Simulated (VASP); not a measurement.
# TaP: what the fields show

```xyz
8
Lattice="3.3250 0.0000 0.0000 0.0000 3.3250 0.0000 0.0000 0.0000 11.4014" Properties=species:S:1:pos:R:3 pbc="T T T"
Ta    0.0000    0.0000    5.6959
Ta    1.6625    1.6625   11.3966
Ta    1.6625    0.0000    2.8456
Ta    0.0000    1.6625    8.5463
P     0.0000    0.0000   10.4485
P     1.6625    1.6625    4.7478
P     0.0000    1.6625    1.8974
P     1.6625    0.0000    7.5981
```

Space group I4₁md; a structure from a database of computed crystals, not necessarily the ambient phase.

Computed with VASP Kohn-Sham DFT of a periodic cell, PBE, VASP PAW PBE potentials, gw, light (VASP).

In a PAW calculation such maps are meaningful between the atoms, not at the nuclei.

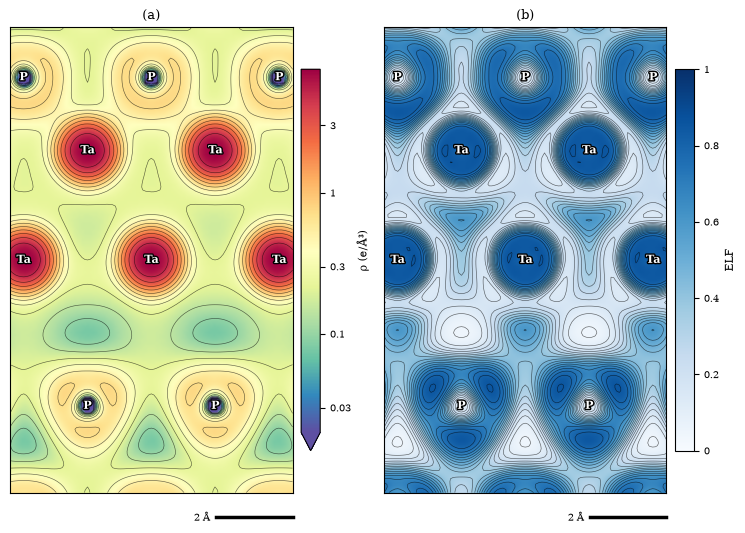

Figure 1. (a) valence pseudo-density; (b) ELF on the (100) plane of the conventional cell.

Question: What do the fields say about this system?

Answer: The plane passes through Ta and P nuclei.
Ta–P (2.53 Å): ρ at the midpoint is about 0.45 e/Å³; the ELF peaks at about 0.80 in the valence shell of P, 0.8 Å from its nucleus, and is about 0.40 at the midpoint.
Between the atoms the lowest density in this plane is 0.08 e/Å³.
The features right at Ta lie inside the PAW spheres, where the map follows smoothed inner orbitals and isn't to be read closely.

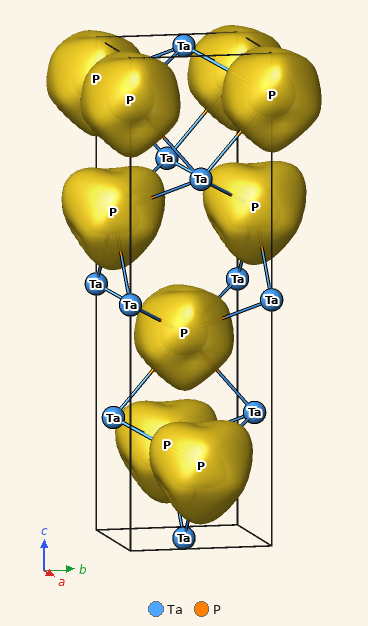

Figure 2. Isosurface of the ELF at 0.65 (yellow), seen slightly off an axis. Core shells and regions of very low density are left out. Sticks mark near contacts.

Question: Describe the localisation domains.

Answer: The ELF exceeds this value in four regions wrapped around P (the valence shell of each), counted in one cell of 8 atoms. Any copies at cell faces, edges or corners count once.

Timing: the PBE single point behind this (4 atoms in its input) took 76 s on one MPI rank of Intel Xeon 6975P-C (Granite Rapids). Launch command: `mpirun -np 1 vasp_std > vasp.out`. The host was shared with other jobs.
